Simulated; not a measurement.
# Single-point calculation of LuF$_{3}$ (part 1 of 2)

The run: single-point calculation of LuF$_{3}$ (32 atoms in the cell). Method and program: DFT, PBE, plane waves, PAW, no spin polarisation.

The structure derives from a Materials Project entry. Some settings of this run were made unusual or wrong on purpose.

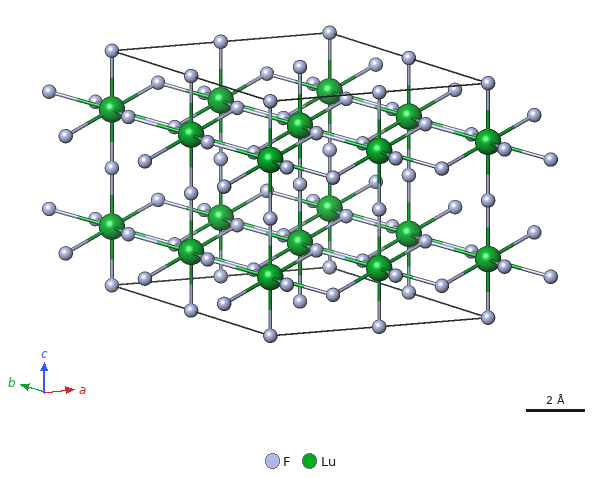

Figure 1. The structure as given in the input (ball-and-stick view of the cell of the calculation, seen at an oblique angle; bonded neighbours outside the cell are drawn too).

**Input file**
```yaml
crystal:
  lattice:
    - [3.9257443401, -6.7995886545, 0.0]
    - [-7.8514886801, 0.0, 0.0]
    - [0.0, 0.0, -8.6177255293]
  atoms:
    - { symbol: F, position: [0.1666666667, 0.3333333333, 0.1975890871] }
    - { symbol: F, position: [0.1666666667, 0.3333333333, 0.6975890871] }
    - { symbol: F, position: [0.6666666667, 0.3333333333, 0.1975890871] }
    - { symbol: F, position: [0.6666666667, 0.3333333333, 0.6975890871] }
    - { symbol: F, position: [0.1666666667, 0.8333333333, 0.1975890871] }
    - { symbol: F, position: [0.1666666667, 0.8333333333, 0.6975890871] }
    - { symbol: F, position: [0.6666666667, 0.8333333333, 0.1975890871] }
    - { symbol: F, position: [0.6666666667, 0.8333333333, 0.6975890871] }
    - { symbol: F, position: [0.3333333333, 0.1666666667, 0.3024109129] }
    - { symbol: F, position: [0.3333333333, 0.1666666667, 0.8024109129] }
    - { symbol: F, position: [0.8333333333, 0.1666666667, 0.3024109129] }
    - { symbol: F, position: [0.8333333333, 0.1666666667, 0.8024109129] }
    - { symbol: F, position: [0.3333333333, 0.6666666667, 0.3024109129] }
    - { symbol: F, position: [0.3333333333, 0.6666666667, 0.8024109129] }
    - { symbol: F, position: [0.8333333333, 0.6666666667, 0.3024109129] }
    - { symbol: F, position: [0.8333333333, 0.6666666667, 0.8024109129] }
    - { symbol: F, position: [0.5, 0.5, 0.5] }
    - { symbol: F, position: [0.5, 0.5, 1.0] }
    - { symbol: F, position: [1.0, 0.5, 0.5] }
    - { symbol: F, position: [1.0, 0.5, 1.0] }
    - { symbol: F, position: [0.5, 1.0, 0.5] }
    - { symbol: F, position: [0.5, 1.0, 1.0] }
    - { symbol: F, position: [1.0, 1.0, 0.5] }
    - { symbol: F, position: [1.0, 1.0, 1.0] }
    - { symbol: Lu, position: [0.5, 0.5, 0.25] }
    - { symbol: Lu, position: [0.5, 0.5, 0.75] }
    - { symbol: Lu, position: [1.0, 0.5, 0.25] }
    - { symbol: Lu, position: [1.0, 0.5, 0.75] }
    - { symbol: Lu, position: [0.5, 1.0, 0.25] }
    - { symbol: Lu, position: [0.5, 1.0, 0.75] }
    - { symbol: Lu, position: [1.0, 1.0, 0.25] }
    - { symbol: Lu, position: [1.0, 1.0, 0.75] }
basis:
  ecutwfc: 420
  xc_grid: 2
kpoints:
  mp_grid: { grid: [2, 3, 3], shift: [0.0, 0.0, 0.0] }
hamiltonian:
  xc: pbe
scf:
  occupations: { method: gaussian, width: 0.02 }
  max_iter: 60
output:
  forces: true
  eigenvalues: true
  stress: true
```

Machine: 8 threads of Arm Neoverse V1, 24 GiB of memory available, shared host.

Command:
```bash
dft run input.yaml --threads 8 --pin off --max-ram 14336MiB --backend cpu --events-out ev --progress --plain --runs-dir out
```

**What the program printed**
```
Warning: crystal.symmetry: narrowed to the stabiliser of the k-point mesh — unitary ops 96 → 16; excluded 80 operations that carry a point of the 2×3×3 mesh (shift [0, 0, 0]) off the mesh (the run samples exactly the mesh kpoints.mp_grid names, as under crystal.symmetry.detect: false, and its converged state has the mesh's symmetry, not the crystal's; ε∞, the Born charges and the force constants of a linear response (`dielectric:` by the response, `phonons.method: dfpt`) are averaged over those of the crystal's operations that the state keeps within a tolerance, where `mesh_tensors`, `unaveraged_element` or `gamma_mean_max_change_ev_ang2` stands beside them; a row that `dielectric.field_direction` solves alone is averaged likewise, with nothing beside; a Γ-centred mesh of equal divisions is mapped onto itself by every operation and keeps the whole group, as does a half-shifted one under kpoints.further_shifts: images)
Engine: dft, aarch64-unknown-linux-gnu
Pseudopotentials: kind: paw
Pseudopotential: F, paw, valence charge 7, recommended cutoff 420 eV (normal), F.paw
Pseudopotential: Lu, paw, valence charge 25, recommended cutoff 420 eV (normal), Lu.paw
Functional definition: PBE
  parameter kappa = 0.804
  parameter beta = 0.06672455060314922
  exchange = pbe_x(kappa = kappa, mu = beta*pi^2/3)
  correlation = pbe_c(beta = beta)
Crystal: 32 atoms, lattice volume = 460.074 Å³
Basis set: ecut = 420 eV, 8975 PW (Γ), exchange–correlation on 108×108×120 points (8 copies of the dense FFT grid, shifted against one another)
Bands: 221, of which v1, the nominal top of the filled ones, is band 184 counted from 1 (183 counted from 0)
Symmetry: 16 space group operations
k-points: 10 of 18
Non-local potential: F, projectors of the file, l = 0: 2, l = 1: 2, l = 2: 1
Non-local potential: Lu, projectors of the file, l = 0: 3, l = 1: 2, l = 2: 2, l = 3: 3
PAW form: soft (Blöchl's): semilocal exchange-correlation on the pseudo side does not see the compensation charge
PAW one-centre angular grid: F, 110 points (default); XC on 64 Gauss nodes
PAW one-centre angular grid: Lu, 590 points (default); XC on 64 Gauss nodes
Initial density: superposition of atomic densities (neutral atoms: chi_scale 0, normalization atom), corrected by the library's trained network
Initial wavefunctions: pseudopotential atomic-orbital guess
Functional: x = pbe(κ = 0.804, μ = 0.2195149727645171), c = pbe(β = 0.06672455060314922)
SCF iter   1: F=—  HF=-137320.865507 eV  |F-HF|=—  |Δ(HF+E_count)|=         —  Δρ=1.18e-3  dr2=1.75e-3  ethr=1.77e-3  ⟨swp⟩=6.2  Hψ=9630  notcnv=0  defer=23
preconditioner: auto → Resta (q_TF=auto, 2.629 Å⁻¹)  ε∞=5.0  [insulator: Δε(μ)=6.784 eV  Ē_g=16.187 eV  σ=0.020 eV  W_gap=1.00  n_scr=144 (ndim 8)  ℏωp=32.5 eV  f_vac=0.241  D(μ)=0.00/eV (n_scr^D=0)  ε∞_Penn≈5.0]
SCF iter   2: F=—  HF=-137320.850503 eV  |F-HF|=—  |Δ(HF+E_count)|=   1.50e-2  Δρ=7.25e-4  dr2=7.97e-4  ethr=4.76e-7  ⟨swp⟩=4.1  Hψ=7850  notcnv=0  defer=269
SCF iter   3: F=—  HF=-137320.850678 eV  |F-HF|=—  |Δ(HF+E_count)|=   1.75e-4  Δρ=3.47e-4  dr2=2.10e-4  ethr=2.16e-7  ⟨swp⟩=2.0  Hψ=3363  notcnv=0  defer=189
automatic band count: iteration 3 solves 213 bands in place of 221: the levels show a gap, and the empty bands left out lie too high to hold charge; the band table lists the bands solved (type scf.n_extra_bands for more)
SCF iter   4: F=—  HF=-137320.851005 eV  |F-HF|=—  |Δ(HF+E_count)|=   3.27e-4  Δρ=1.57e-4  dr2=7.17e-5  ethr=5.72e-8  ⟨swp⟩=3.1  Hψ=5411  notcnv=0  defer=189
SCF iter   5: F=—  HF=-137320.851381 eV  |F-HF|=—  |Δ(HF+E_count)|=   3.76e-4  Δρ=7.87e-5  dr2=1.58e-5  ethr=1.95e-8  ⟨swp⟩=3.5  Hψ=4703  notcnv=0  defer=189
SCF iter   6: F=—  HF=-137320.848268 eV  |F-HF|=—  |Δ(HF+E_count)|=   3.11e-3  Δρ=4.86e-5  dr2=6.99e-6  ethr=4.29e-9  ⟨swp⟩=3.3  Hψ=4912  notcnv=0  defer=189
SCF iter   7: F=—  HF=-137320.848276 eV  |F-HF|=—  |Δ(HF+E_count)|=   8.27e-6  Δρ=4.13e-5  dr2=3.45e-6  ethr=1.90e-9  ⟨swp⟩=2.0  Hψ=3755  notcnv=0  defer=189
SCF iter   8: F=—  HF=-137320.848276 eV  |F-HF|=—  |Δ(HF+E_count)|=   3.30e-7  Δρ=1.59e-5  dr2=2.60e-7  ethr=9.37e-10  ⟨swp⟩=2.0  Hψ=3435  notcnv=0  defer=189
SCF iter   9: F=-137320.848276 eV  HF=-137320.848276 eV  |F-HF|=2.70e-8  |Δ(HF+E_count)|=   1.48e-7  Δρ=4.08e-6  dr2=3.81e-8  ethr=2.72e-11  ⟨swp⟩=12.2  Hψ=12868  notcnv=0
SCF 1 converged in 9 iterations: F = -137320.848276 eV  dr2 = 3.81e-8
  greatest PAW one-centre occupation: 0.998 electrons in one spin orbital (limit 2), on the Lu atom at site 31 (counted from 0), in its partial waves of l = 3
SCF converged after 9 iterations
Free energy (F): -137320.848276 eV
Harris-Foulkes:  -137320.848276 eV  (|F-HF|=2.70e-8)
Internal energy: -137320.848276 eV  (E = F + TS)
E sigma→0 (E₀):  -137320.848276 eV
Fermi energy:    8.315580 eV
--- Per-component energies (eV) ---
  E_band       = -1485.083339
  E_kinetic    = 8290.080970
  E_local      = -75316.681586  (includes V_loc(G=0)·N_el)
  E_nonlocal   = 6382.055174
  E_hartree    = 31214.597500
  E_xc         = -3663.915311
  E_vxc        = -4524.655819  (∫ρ·V_xc dr)
  E_paw        = -63802.146970  (= ΣΔE_a)
  E_vpaw       = 1254.883951  (= ΣTr[D̂ρ^β])
  E_aug_tail   = 0.050273  (compensation charges beyond the density's cutoff)
  E_ewald      = -40424.888326
  E_smearing   = -0.000000  (= −TS)
  E_closure    = -0.000000  (closes the sum)
  Σ components = -137320.848276   (vs F -137320.848276, Δ=0.00e0)
--- Forces (eV/Å), atoms counted from 1 ---
  atom   1  F      0.00012161     0.00005812    -0.00074166
  atom   2  F      0.00012161     0.00005812    -0.00074166
  atom   3  F      0.00012161     0.00005812    -0.00074166
  atom   4  F      0.00012161     0.00005812    -0.00074166
  atom   5  F      0.00012161     0.00005812    -0.00074166
  atom   6  F      0.00012161     0.00005812    -0.00074166
  atom   7  F      0.00012161     0.00005812    -0.00074166
  atom   8  F      0.00012161     0.00005812    -0.00074166
  atom   9  F     -0.00012161    -0.00005812     0.00074166
  atom  10  F     -0.00012161    -0.00005812     0.00074166
  atom  11  F     -0.00012161    -0.00005812     0.00074166
  atom  12  F     -0.00012161    -0.00005812     0.00074166
  atom  13  F     -0.00012161    -0.00005812     0.00074166
  atom  14  F     -0.00012161    -0.00005812     0.00074166
  atom  15  F     -0.00012161    -0.00005812     0.00074166
  atom  16  F     -0.00012161    -0.00005812     0.00074166
  atom  17  F      0.00000000    -0.00000000    -0.00000000
  atom  18  F      0.00000000     0.00000000    -0.00000000
  atom  19  F     -0.00000000    -0.00000000    -0.00000000
  atom  20  F      0.00000000    -0.00000000    -0.00000000
  atom  21  F     -0.00000000     0.00000000    -0.00000000
  atom  22  F     -0.00000000     0.00000000     0.00000000
  atom  23  F     -0.00000000    -0.00000000     0.00000000
  atom  24  F     -0.00000000    -0.00000000     0.00000000
  atom  25  Lu     0.00000000     0.00000000     0.00000000
  atom  26  Lu     0.00000000     0.00000000     0.00000000
  atom  27  Lu     0.00000000     0.00000000    -0.00000000
  atom  28  Lu     0.00000000     0.00000000    -0.00000000
  atom  29  Lu     0.00000000     0.00000000     0.00000000
  atom  30  Lu     0.00000000     0.00000000     0.00000000
  atom  31  Lu     0.00000000    -0.00000000     0.00000000
  atom  32  Lu     0.00000000    -0.00000000     0.00000000
  max |Σ_I F_I| component: 5.42e-19 eV/Å
--- Stress (GPa, compression-positive) ---
        0.043166       0.000898       0.000150
        0.000898       0.043155      -0.000104
        0.000150      -0.000104       0.041220
  P = ⅓ Tr σ = 0.0425 GPa (0.425 kbar)
--- Band table (eV; the first three rows and the last of 10) ---
```

Cost: of two timed runs behind this (inputs of 32 atoms), the shorter took 7.8 s of wall time and the longer 13 s, on 8 threads of Arm Neoverse V1. Among them: PBE single point, 7.8 s. The machines were shared with other jobs. The program was a development build.
